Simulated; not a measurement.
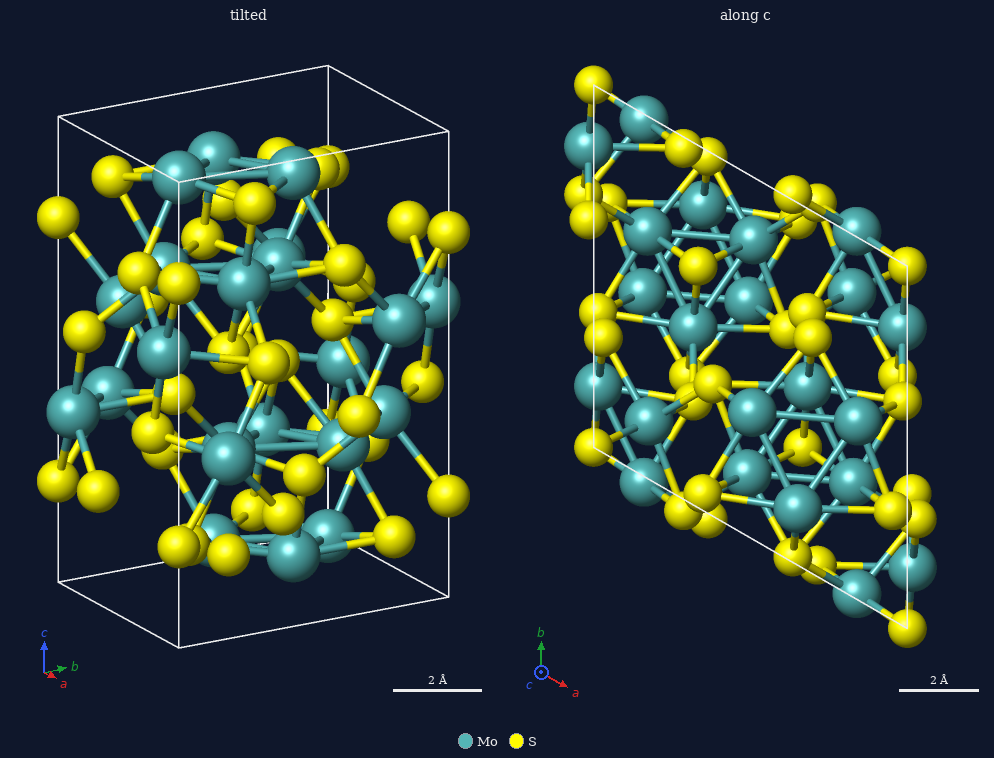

Ball-and-stick representation of a periodic structure, projected slightly off an axis and along the c axis. Lines trace the edges of the conventional unit cell. A few atoms beyond the faces are included. Cell: a = 9.177 Å, b = 9.177 Å, c = 10.852 Å, α = 90.00°, β = 90.00°, γ = 120.00°.

- The solid is Mo3S4.
- The symmetry is that of R-3 (No. 148), on a rhombohedral (trigonal R) lattice.
- One cell contains 18 Mo, 24 S, 42 atoms in all.
- The coordination, counted out to bonding distance, is Mo 7 and S 3 to 4 (mean 3.8). Some metal-metal contacts may not be counted.

The structure is a structure as deposited in the Crystallography Open Database, scaled to 99.2 % of the listed volume; no relaxation was done. The program was used for an electronic-structure calculation on it.

At this level of theory the cell isn't at rest (stretched, at -5 GPa and forces up to 0.7 eV/Å), so its distances can differ from those at equilibrium, the more so the softer the solid.

The run behind this (14 atoms in its input) took 3.4 min on one thread (processor not recorded). The program was a development build.
